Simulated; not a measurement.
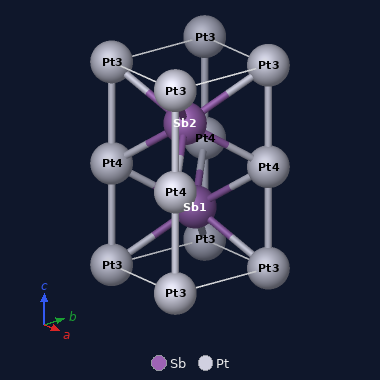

The system is SbPt (P6_3/mmc, No. 194; 4 atoms in the cell); the picture shows the reference structure. The energy is mapped over volume and a fixed ferromagnetic moment. The first coordinate is: volume per atom; the second: total spin moment of the cell, held fixed. Nothing is relaxed (shape and fractional coordinates fixed). The grid has 9 × 11 points. Points are written as (first, second). Energies: meV/atom, counted from the lowest grid point. The moment is held fixed and parallel; antiferromagnetic orders weren't tried. Method: DFT PBE, scalar-relativistic, plane waves, PAW. Settings: cutoff 420 eV, k-mesh 12×12×8 in the order of the run's cell vectors, gaussian smearing 0.15 eV.

Its coordinates:

```xyz
4
Lattice="4.2275 0.0000 0.0000 -2.1138 3.6611 0.0000 0.0000 0.0000 5.5473" Properties=species:S:1:pos:R:3 pbc="T T T"
Sb    0.0000    2.4408    1.3868
Sb    2.1138    1.2204    4.1605
Pt    0.0000    0.0000    0.0000
Pt    0.0000    0.0000    2.7737
```

Range: volume per atom from 18.89 to 24.04 Å³; total spin moment of the cell, held fixed from 0.0 to 1.0 μB.

Question: What will the energy surface look like?

Answer: The lowest grid point is at (21.46 Å³, 0.0 μB). It lies on the edge of the map, which is a mirror line here (the non-magnetic state). The highest grid point, (18.89 Å³, 1.0 μB), lies 221 meV/atom above the lowest.

```tsv
second ↓, first →	18.89	19.53	20.18	20.82	21.46	22.11	22.75	23.40	24.04
1.0	221	144	93	65	54	59	76	104	140
0.9	209	132	82	54	44	49	67	95	131
0.8	198	122	72	44	35	40	58	86	123
0.7	188	113	64	36	27	32	50	79	116
0.6	180	105	56	29	20	25	44	73	110
0.5	173	98	50	23	14	20	38	67	105
0.4	167	93	44	17	9	15	34	63	101
0.3	163	88	40	13	5	11	30	60	98
0.2	159	85	37	11	2	9	28	57	96
0.1	157	83	35	9	1	7	26	56	94
0.0	156	82	34	8	0	7	26	56	94
```

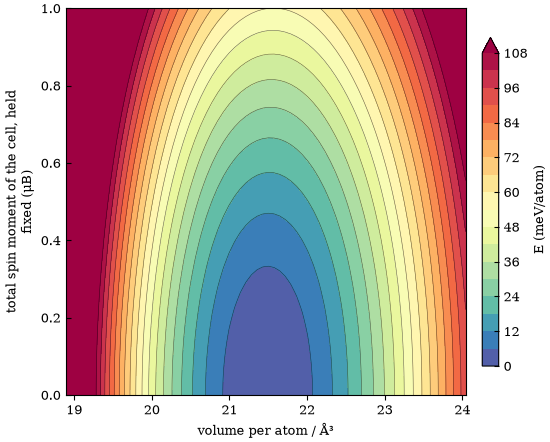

In the figure: filled contours, one colour for all values above the top of the scale. Between grid points the surface is interpolated.

Time for the 99 points that were run: 16 min on 4 threads of Arm Neoverse V2, on a shared host.
